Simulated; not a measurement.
# Si2Ni (Fm-3m): notebook

One crystal, Si2Ni, is run at these levels: BLYP, PBE; tasks: relaxation of cell and atoms, single point.

All numbers are computed with an electronic-structure code; they aren't measurements. Logs are shortened: lines on timing, memory, paths and dates and some standing lists are left out, and cuts for length are marked.

### Step 1. Starting point

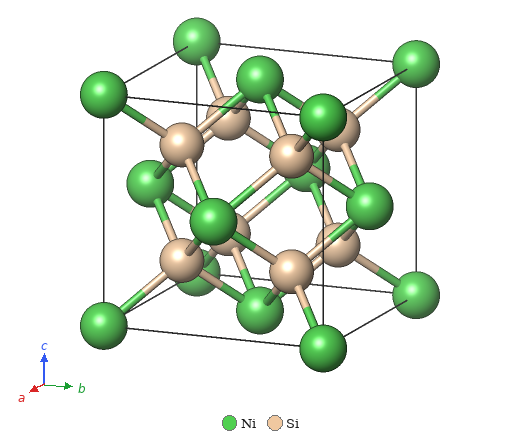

The structure, seen slightly off an axis (nickel green, silicon light orange).

### Step 2. Relaxation of cell and atoms, BLYP, collinear spin, ferromagnetic start

File input.yaml:

```yaml
crystal:
  lattice:
    - [0.0, 2.703, 2.703]
    - [2.703, 0.0, 2.703]
    - [2.703, 2.703, 0.0]
  atoms:
    - { symbol: Ni, position: [0.0, 0.0, 0.0], spin: 1.0 }
    - { symbol: Si, position: [0.75, 0.75, 0.75] }
    - { symbol: Si, position: [0.25, 0.25, 0.25] }
hamiltonian:
  xc: blyp
  pseudopotentials: { kind: paw }
magnetization:
  spin_polarized: true
kpoints:
  mp_grid: { grid: [9, 9, 9] }
scf:
  occupations: { method: fermi_dirac, width: 0.05 }
output:
  forces: true
  stress: true
relax:
  f_tol: 0.01
  max_steps: 40
  cell: { stress_tol: 0.05 }
```

Potentials or basis: built-in PAW.

On the command line:

```console
$ dft run input.yaml --threads 2 --pin off --max-ram 5632MiB --backend cpu --events-out ev --progress --plain --runs-dir out
```

Output:

```text
Warning: RAYON_NUM_THREADS=2 ignored (pool sized by the plan → 2); use --threads N
Engine: dft, x86_64-unknown-linux-gnu
Pseudopotentials: kind: paw
Pseudopotential: Ni, paw, valence charge 18, recommended cutoff 420 eV (normal), Ni.paw
Pseudopotential: Si, paw, valence charge 4, recommended cutoff 420 eV (normal), Si.paw
Functional definition: BLYP
  parameter beta = 0.0042
  parameter a = 0.04918
  parameter b = 0.132
  parameter c = 0.2533
  parameter d = 0.349
  exchange = b88_x(beta = beta)
  correlation = lyp_c(a = a, b = b, c = c, d = d)
Crystal: 3 atoms, lattice volume = 39.497 Å³
Basis set: ecut = 420 eV, 749 PW (Γ), exchange–correlation on 54×54×54 points (8 copies of the dense FFT grid, shifted against one another)
Bands: 18, of which v1, the nominal top of the filled ones, is band 13 counted from 1 (12 counted from 0)
Symmetry: 48 space group operations
Space group: Fm-3m (ITA 225), of the structure as read, at distance tolerance 3.4e-5 Å
Magnetic group: BNS 225.116 (UNI 1618), of the structure as read, at distance tolerance 3.4e-5 Å
k-points: 35 of 729
Non-local potential: Ni, projectors of the file, l = 0: 3, l = 1: 2, l = 2: 3, l = 3: 1
Non-local potential: Si, projectors of the file, l = 0: 2, l = 1: 2, l = 2: 2
PAW form: soft (Blöchl's): semilocal exchange-correlation on the pseudo side does not see the compensation charge
PAW frozen core: Ni, regenerated for the run's functional, and the local potential with it (the file was generated under x = pbe(κ = 0.804, μ = 0.2195149727645171), c = pbe(β = 0.06672455060314922))
PAW frozen core: Si, regenerated for the run's functional, and the local potential with it (the file was generated under x = pbe(κ = 0.804, μ = 0.2195149727645171), c = pbe(β = 0.06672455060314922))
PAW one-centre angular grid: Ni, 590 points (default); XC on 64 Gauss nodes
PAW one-centre angular grid: Si, 110 points (default); XC on 64 Gauss nodes
Initial density: superposition of atomic densities (chi_scale 0.1, normalization cell)
Starting moments: Σ|m| = 1 μB on 1 of 3 sites
Initial wavefunctions: pseudopotential atomic-orbital guess
Functional: x = b88, c = lyp
SCF iter   1: F=—  HF=-7125.649891 eV  |F-HF|=—  |Δ(HF+E_count)|=         —  Δρ=6.22e-2 (↑6.22e-2 ↓3.15e-2)  dr2=1.16e0  dr2_m=4.91e-1  M=0.233 μB ∫|m|=0.623 μB  β_m=0.30  ethr=3.10e-3  ⟨swp⟩=5.9  Hψ=6247  notcnv=0
Mixer restart at iter 1: flushing history
preconditioner: auto → Kerker (q_TF=auto, 2.545 Å⁻¹)  [metal: Δε(μ)=0.033 eV  Ē_g=8.746 eV  σ=0.050 eV  W_gap=0.16  n_scr=14 (ndim 8)  ℏωp=25.1 eV  f_vac=0.000  D(μ)=0.77/eV (n_scr^D=0)]
spin=Collinear: Kerker preconditioning applied to the charge; magnetization (m = ρ↑ − ρ↓) channel mixes plain (no charge-response kernel on spin).
SCF iter   2: F=—  HF=-7125.710404 eV  |F-HF|=—  |Δ(HF+E_count)|=   6.05e-2  Δρ=5.17e-2 (↑2.34e-2 ↓5.17e-2)  dr2=1.18e0  dr2_m=3.80e-1  M=0.234 μB ∫|m|=0.468 μB  β_m=0.45  ethr=3.10e-3  ⟨swp⟩=2.9  Hψ=2543  notcnv=0  defer=15
SCF iter   3: F=—  HF=-7126.742461 eV  |F-HF|=—  |Δ(HF+E_count)|=    1.03e0  Δρ=3.81e-2 (↑2.14e-2 ↓3.81e-2)  dr2=7.05e-1  dr2_m=2.49e-1  M=0.201 μB ∫|m|=0.356 μB  β_m=0.16  ethr=3.10e-3  ⟨swp⟩=2.1  Hψ=1886  notcnv=0  defer=16
SCF iter   4: F=—  HF=-7127.172217 eV  |F-HF|=—  |Δ(HF+E_count)|=   4.30e-1  Δρ=2.42e-2 (↑2.33e-2 ↓2.42e-2)  dr2=3.38e-1  dr2_m=1.56e-1  M=0.175 μB ∫|m|=0.289 μB  β_m=0.47  ethr=2.71e-3  ⟨swp⟩=2.0  Hψ=2144  notcnv=0  defer=16
SCF iter   5: F=—  HF=-7127.484726 eV  |F-HF|=—  |Δ(HF+E_count)|=   3.13e-1  Δρ=1.57e-2 (↑1.57e-2 ↓5.64e-3)  dr2=9.58e-2  dr2_m=1.13e-2  M=0.030 μB ∫|m|=0.061 μB  β_m=0.78  ethr=1.30e-3  ⟨swp⟩=3.1  Hψ=2485  notcnv=0  defer=16
SCF iter   6: F=—  HF=-7127.470853 eV  |F-HF|=—  |Δ(HF+E_count)|=         —  Δρ=1.35e-2 (↑1.14e-2 ↓1.35e-2)  dr2=1.73e-1  dr2_m=5.85e-4  M=0.004 μB ∫|m|=0.012 μB  β_m=0.78  ethr=3.68e-4  ⟨swp⟩=2.0  Hψ=2136  notcnv=0  defer=15
Mixer restart at iter 6: flushing history
SCF iter   7: F=—  HF=-7127.586623 eV  |F-HF|=—  |Δ(HF+E_count)|=   1.16e-1  Δρ=1.85e-2 (↑1.85e-2 ↓1.81e-2)  dr2=2.82e-1  dr2_m=4.51e-5  M=0.002 μB ∫|m|=0.005 μB  β_m=0.37  ethr=3.68e-4  ⟨swp⟩=2.9  Hψ=2721  notcnv=0  defer=15
SCF iter   8: F=—  HF=-7127.504504 eV  |F-HF|=—  |Δ(HF+E_count)|=   8.21e-2  Δρ=3.50e-3 (↑3.50e-3 ↓3.18e-3)  dr2=6.57e-3  dr2_m=5.74e-5  M=0.002 μB ∫|m|=0.005 μB  β_m=0.73  ethr=3.68e-4  ⟨swp⟩=2.2  Hψ=2673  notcnv=0  defer=18
[... 84 lines left out ...]
SCF iter   4: F=—  HF=-7127.603167 eV  |F-HF|=—  |Δ(HF+E_count)|=   3.24e-7  Δρ=8.38e-6 (↑6.30e-6 ↓8.38e-6)  dr2=6.44e-8  dr2_m=6.70e-10  M=-0.000 μB ∫|m|=0.000 μB  β_m=0.74  ethr=5.10e-10  ⟨swp⟩=2.0  Hψ=1865  notcnv=0
SCF iter   5: F=—  HF=-7127.603167 eV  |F-HF|=—  |Δ(HF+E_count)|=   8.80e-8  Δρ=1.83e-6 (↑1.43e-6 ↓1.83e-6)  dr2=4.61e-9  dr2_m=2.33e-11  M=-0.000 μB ∫|m|=0.000 μB  β_m=0.87  ethr=2.48e-10  ⟨swp⟩=2.3  Hψ=1913  notcnv=0
SCF iter   6: F=—  HF=-7127.603167 eV  |F-HF|=—  |Δ(HF+E_count)|=   2.80e-8  Δρ=2.86e-6 (↑2.86e-6 ↓2.74e-6)  dr2=1.00e-8  dr2_m=2.61e-12  M=0.000 μB ∫|m|=0.000 μB  β_m=0.88  ethr=1.77e-11  ⟨swp⟩=2.6  Hψ=2322  notcnv=0
SCF iter   7: F=-7127.603167 eV  HF=-7127.603167 eV  |F-HF|=4.06e-9  |Δ(HF+E_count)|=  5.99e-10  Δρ=1.80e-6 (↑1.80e-6 ↓1.80e-6)  dr2=4.39e-9  dr2_m=6.18e-15  M=0.000 μB ∫|m|=0.000 μB  ethr=1.77e-11  ⟨swp⟩=2.0  Hψ=3578  notcnv=0
the starting moments were not kept: the SCF closed with an absolute magnetisation of 8.2e-8 μB, where they sum to 1 μB in size (1 site). That is at most 0.1 of that sum. Measured as dr2_m measures the in/out step, that magnetisation stands 2.6e-15 eV from none, at or under the dr2_threshold of 9.0e-9 eV: it is no larger than a step whose dr2_m would equal this threshold.
SCF 6 converged in 7 iterations: F = -7127.603167 eV  dr2 = 4.39e-9
relax step   6: F+E_penalty+E_count = -7127.60316685 eV  Δ(F+E_penalty+E_count) = +2.247e-6 eV  max|allowed force component| = 8.018e-17 eV/Å  Δτ_max = 0.0000 Å  P = +0.001 GPa  Ω = 42.687 Å³  energy of the carried Pulay correction = -6.193e-6 eV  (7 SCF iters, dr2 threshold 8.99e-9 eV, accepted)
iter 1 solved again at ethr=6.96e-8 eV; its pass at ethr=3.10e-3 eV (dr2=1.81e-5 eV) is discarded
SCF iter   1: F=—  HF=-7127.603172 eV  |F-HF|=—  |Δ(HF+E_count)|=         —  Δρ=2.60e-7 (↑2.60e-7 ↓2.58e-7)  dr2=1.49e-10  dr2_m=6.81e-15  M=0.000 μB ∫|m|=0.000 μB  β_m=0.65  ethr=6.96e-8  ⟨swp⟩=3.1  Hψ=10160  notcnv=0
eigensolver tolerance schedule: the retry pair's looser diagonalisation over-reported the residual by 121497.03 of it (diagonalisation noise at an unbounded share of the residual, at the tolerance the schedule requests for it); recorded, not acted on — ethr = c·dr2/N_el stays at c = 1.0e-1
preconditioner: auto → none  [insulator: Δε(μ)=0.209 eV  Ē_g=8.347 eV  σ=0.050 eV  W_gap=0.75  n_scr=14 (ndim 8)  ℏωp=24.1 eV  f_vac=0.006  D(μ)=0.40/eV (n_scr^D=0)  ε∞_Penn≈9.3]
SCF iter   2: F=—  HF=-7127.603169 eV  |F-HF|=—  |Δ(HF+E_count)|=   2.46e-6  Δρ=4.77e-7 (↑4.77e-7 ↓4.74e-7)  dr2=2.05e-10  dr2_m=3.03e-15  M=-0.000 μB ∫|m|=0.000 μB  β_m=0.30  ethr=1.00e-12  ⟨swp⟩=3.5  Hψ=3085  notcnv=0
SCF iter   3: F=—  HF=-7127.603169 eV  |F-HF|=—  |Δ(HF+E_count)|=  3.82e-11  Δρ=7.48e-8 (↑7.34e-8 ↓7.48e-8)  dr2=1.37e-11  dr2_m=1.97e-15  M=-0.000 μB ∫|m|=0.000 μB  β_m=0.30  ethr=1.00e-12  ⟨swp⟩=2.1  Hψ=1671  notcnv=0
SCF iter   4: F=—  HF=-7127.603169 eV  |F-HF|=—  |Δ(HF+E_count)|=  9.09e-13  Δρ=1.31e-7 (↑1.31e-7 ↓1.29e-7)  dr2=1.57e-11  dr2_m=1.10e-15  M=-0.000 μB ∫|m|=0.000 μB  β_m=0.50  ethr=1.00e-12  ⟨swp⟩=1.0  Hψ=1260  notcnv=0
SCF iter   5: F=-7127.603169 eV  HF=-7127.603169 eV  |F-HF|=4.55e-12  |Δ(HF+E_count)|=  8.19e-12  Δρ=5.62e-8 (↑5.60e-8 ↓5.62e-8)  dr2=2.62e-12  dr2_m=6.13e-18  M=-0.000 μB ∫|m|=0.000 μB  ethr=1.00e-12  ⟨swp⟩=4.4  Hψ=5328  notcnv=0
the starting moments were not kept: the SCF closed with an absolute magnetisation of 9.8e-10 μB, where they sum to 1 μB in size (1 site). That is at most 0.1 of that sum. Measured as dr2_m measures the in/out step, that magnetisation stands 1.1e-19 eV from none, at or under the dr2_threshold of 3.0e-11 eV: it is no larger than a step whose dr2_m would equal this threshold.
SCF 7 converged in 5 iterations: F = -7127.603169 eV  dr2 = 2.62e-12
relax step   7: F+E_penalty+E_count = -7127.60316921 eV  Δ(F+E_penalty+E_count) = -2.359e-6 eV  max|allowed force component| = 1.172e-16 eV/Å  Δτ_max = 0.0000 Å  P = +0.001 GPa  Ω = 42.687 Å³  stress off target by 1.32e-3 GPa  SCF on the basis re-selected at this cell (its energy is not comparable with the rows above)  (5 SCF iters)
basis re-selected at this cell: Δ(F+E_penalty+E_count) = -2.359e-6 eV, ΔP = +0.000 GPa vs the last step (what re-selecting the basis moved, of the pressure what is left beyond the Pulay correction that the steps carried, after the strain that the cell walked since its last selection, with what the two solves' SCF thresholds leave and, on support functions, any second-order correction that the steps lacked; it is no measure of the basis error at this ecutwfc). This SCF's stress stands 1.32e-3 GPa from its target on what of the cell is left free (relax.cell.stress_tol is 5.00e-2 GPa) and its largest allowed force component is 1.17e-16 eV/Å (relax.f_tol is 1.00e-2 eV/Å): within both
SCF converged after 5 iterations
Magnetization: -0.0000 μB (13.0000 up, 13.0000 down)
Absolute magnetization: 0.0000 μB (∫|ρ↑−ρ↓|, with the PAW one-centre terms)
Spin contamination: 0.0000 ħ² per cell (⟨S²⟩ above its minimum at these occupations)
Per-site moments (μB) at R_I (Å): [(1.1180068907723283e-11, 0.990926696844439), (-2.4142646485282573e-10, 0.990926696844439), (-2.4142640287453085e-10, 0.9909266968444401)]
Free energy (F): -7127.603169 eV
Harris-Foulkes:  -7127.603169 eV  (|F-HF|=4.55e-12)
Internal energy: -7127.599210 eV  (E = F + TS)
E sigma→0 (E₀):  -7127.601189 eV
Entropy (-TS):   -0.003959 eV (-1.320 meV/atom)
Fermi energy:    12.333178 eV
--- Per-component energies (eV) ---
  E_band       = -355.742064
  E_kinetic    = 367.556672
  E_local      = -5012.155605  (includes V_loc(G=0)·N_el)
  E_nonlocal   = 678.950307
  E_hartree    = 2167.817084
  E_xc         = -193.381278
  E_vxc        = -200.291623  (∫ρ·V_xc dr)
  E_paw        = -2673.159832  (= ΣΔE_a)
  E_vpaw       = -525.436327  (= ΣTr[D̂ρ^β])
  E_aug_tail   = 0.000423  (compensation charges beyond the density's cutoff)
  E_ewald      = -2463.259714
  E_core_change = 0.032733  (= ΣΔE_core)
  E_smearing   = -0.003959  (= −TS)
  E_closure    = 0.000000  (closes the sum)
  Σ components = -7127.603169   (vs F -7127.603169, Δ=0.00e0)
--- Forces (eV/Å), atoms counted from 1 ---
  atom   1  Ni     0.00000000    -0.00000000    -0.00000000
  atom   2  Si     0.00000000     0.00000000    -0.00000000
  atom   3  Si    -0.00000000    -0.00000000     0.00000000
  max |Σ_I F_I| component: 4.63e-17 eV/Å
--- Stress (GPa, compression-positive) ---
        0.001320      -0.000000      -0.000000
       -0.000000       0.001320       0.000000
       -0.000000      -0.000000       0.001320
  P = ⅓ Tr σ = 0.0013 GPa (0.013 kbar)
--- Relaxed structure (5 steps of the walk, 5 accepted, 2 SCFs on fresh bases) ---
  F+E_penalty+E_count = -7127.60316921 eV   max|allowed force component| = 1.172e-16 eV/Å   (the final SCF, on the basis selected at the relaxed cell)
  cell:  # Å, volume = 42.6865 Å³
    - [-2.6631277760960614e-34, 2.773875370522784, 2.773875370522784]
    - [2.773875370522784, -1.7395921210777838e-34, 2.773875370522784]
    - [2.773875370522784, 2.773875370522784, -1.3056890834294948e-34]
  atoms:
    - { symbol: Ni, position: [2.7511022965205925e-34, -1.9099379252822815e-34, -2.206819468072274e-34] }
    - { symbol: Si, position: [0.7500000000000002, 0.7500000000000002, 0.7500000000000002] }
    - { symbol: Si, position: [0.25, 0.25, 0.25] }
```

Run time: 10 s. Hardware: 2 threads of Intel Xeon 6975P-C (Granite Rapids), shared host; peak memory 0.42 GiB.

What came out:

| Property | Result |
| --- | --- |
| Free energy | -7127.6032 eV |
| Relaxed volume | 14.23 Å³/atom |
| Relaxed cell | a = 3.923 Å, b = 3.923 Å, c = 3.923 Å, α = 60.00°, β = 60.00°, γ = 60.00° |
| Space group after relaxing (to 0.05 Å) | Fm-3m (No. 225) |
| Energy gained by relaxing | 34.5 meV/atom |
| Ionic steps | 7 |
| Pressure after relaxing | 0.0 GPa |
| Net moment | 0.00 μB per cell |
| Absolute moment | 0.00 μB per cell |

The path:
```tsv
step	energy change (eV)	largest force (eV/Å)	volume (Å³)
1	0.0000	0.0000	39.50
2	-0.0779	0.0000	41.06
3	-0.1017	0.0000	42.48
4	-0.1020	0.0000	42.67
5	-0.1036	0.0000	42.67
6	-0.1036	0.0000	42.69
7	-0.1036	0.0000	42.69
```

Final structure:
```
Ni Si
1.0
     0.00000    2.77388    2.77388
     2.77388    0.00000    2.77388
     2.77388    2.77388    0.00000
Ni Si
1 2
Direct
  0.00000 0.00000 0.00000
  0.75000 0.75000 0.75000
  0.25000 0.25000 0.25000
```

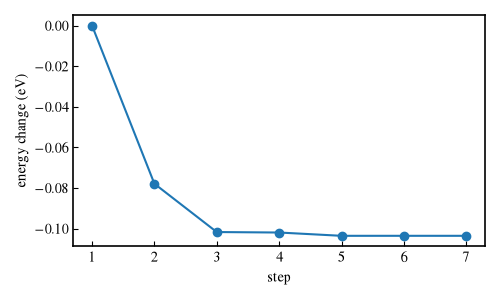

Energy along the run.

Caveat: the plane-wave basis is chosen anew once the cell has moved, so the energies of steps on either side of that aren't comparable; the PAW data sets come from PBE, with cores solved anew for the run's functional, which leaves a small shift of forces and pressure; the starting moments weren't kept. BLYP gives volumes clearly too large for solids.

(Part 1 of 2 ends here.)
